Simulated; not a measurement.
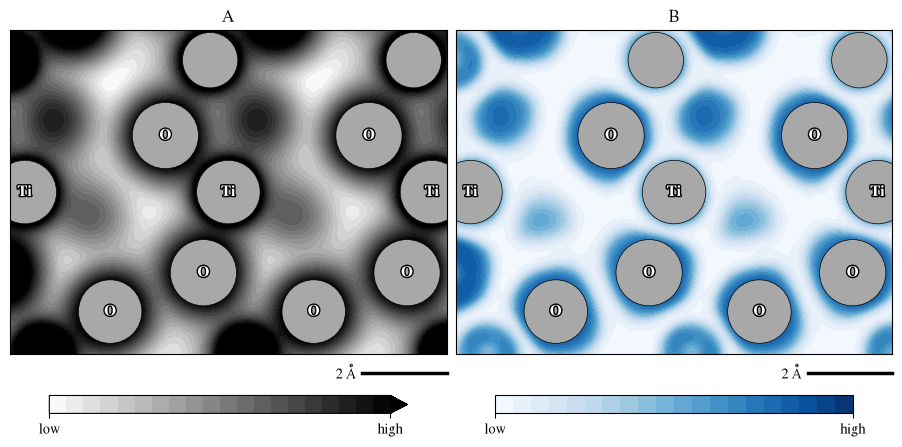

TiO2: 2 fields on the (011̄) plane of the conventional cell, with unlabelled colour scales. Grey discs cover the atomic cores.

Space group P2₁/c; a cell that goes back to a database of computed crystals (as listed there, or changed since), not necessarily the ambient phase; computed without spin polarisation.

Computed with an electronic-structure code, DFT, r2SCAN, plane-wave PAW, default files, scalar-relativistic.

```xyz
12
Lattice="4.8127 0.0000 0.0000 0.0000 4.8719 0.0000 -0.8629 0.0000 4.9666" Properties=species:S:1:pos:R:3 pbc="T T T"
Ti    0.7199    2.1787    3.5419
Ti    2.7985    4.6146    3.9080
Ti    3.2299    2.6932    1.4247
Ti    1.1513    0.2573    1.0586
O     1.3092    3.6167    4.8016
O     2.2092    1.1808    2.6483
O     2.6406    1.2551    0.1650
O     1.7406    3.6911    2.3183
O     0.0039    1.5738    1.7461
O     4.3774    4.0097    0.7372
O     3.9459    3.2981    3.2205
O    -0.4276    0.8622    4.2294
```

Match the panels to the quantities (electron localisation function and valence pseudo-density).

Answer. Panel A: valence pseudo-density. Panel B: electron localisation function. From the grid: Ti–O (2.00 Å): the density is about 0.64 e/Å³ at the midpoint; the ELF peaks at about 0.85 in the valence shell of O, 0.6 Å from its nucleus, and is about 0.20 at the midpoint (no localised pair shows between them).

Cost: the run behind this (12 atoms in its input) took 51 s of wall time on one thread of Arm Neoverse V1. Launch command: `dft run input.yaml --threads 1 --pin off --max-ram 2560MiB --backend cpu --events-out ev --progress --plain --runs-dir out`. The host was shared, so the time is rough. The program was a development build.
